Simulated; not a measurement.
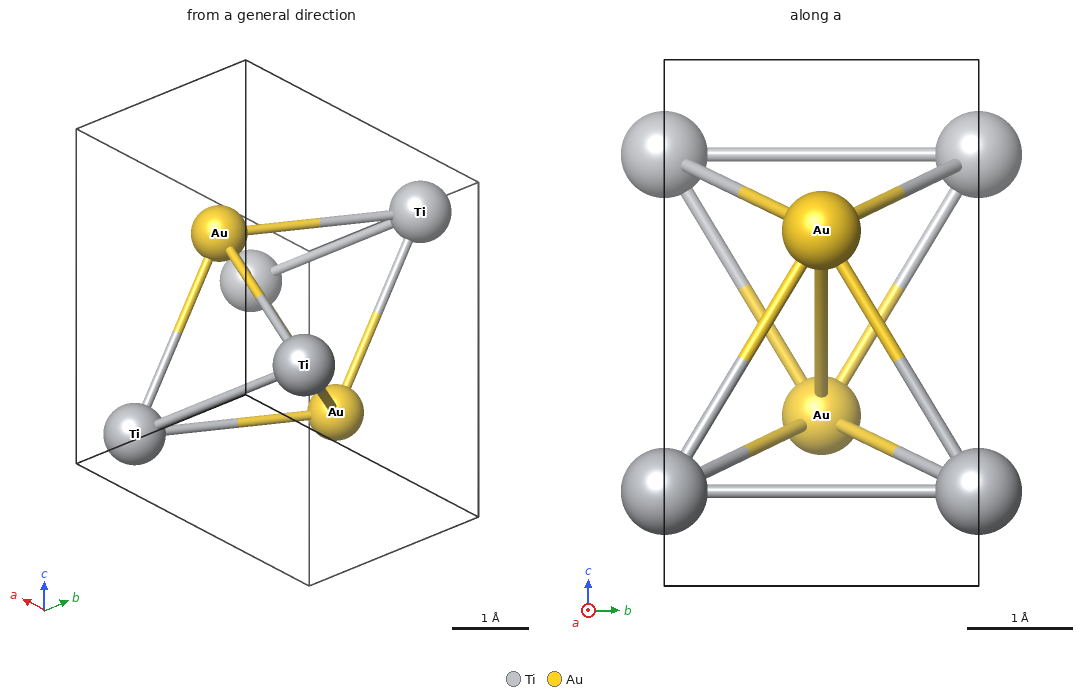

A ball-and-stick rendering, viewed from a general direction and along the a axis. The wireframe shows the conventional unit cell.

The box has a = 4.69 Å, b = 3.00 Å, c = 5.03 Å, α = 90.00°, β = 90.00°, γ = 90.00°.

Question: What ratio of elements does the structure have?

Answer: TiAu. The cell holds 2 Ti, 2 Au, counting shared atoms by their share.

Question: Give the space group.

Answer: Pmma (No. 51), with Ti on 2e and Au on 2f.

Question: How do the bonded atoms link up through the crystal?

Answer: The bonds build a three-dimensional framework.

The structure was taken from a structure listed in the Materials Project. The cell was then strained or its atoms displaced on purpose. It went into a calculation with the program.

At this level of theory the cell isn't at rest (stretched, at -6 GPa), so its distances can differ from those at equilibrium, the more so the softer the solid.

The run behind this (4 atoms in its input) took 5.4 s of wall time on 2 threads of Arm Neoverse V2, with a peak memory of 0.46 GiB. The host was shared with other jobs. The program was a development build.
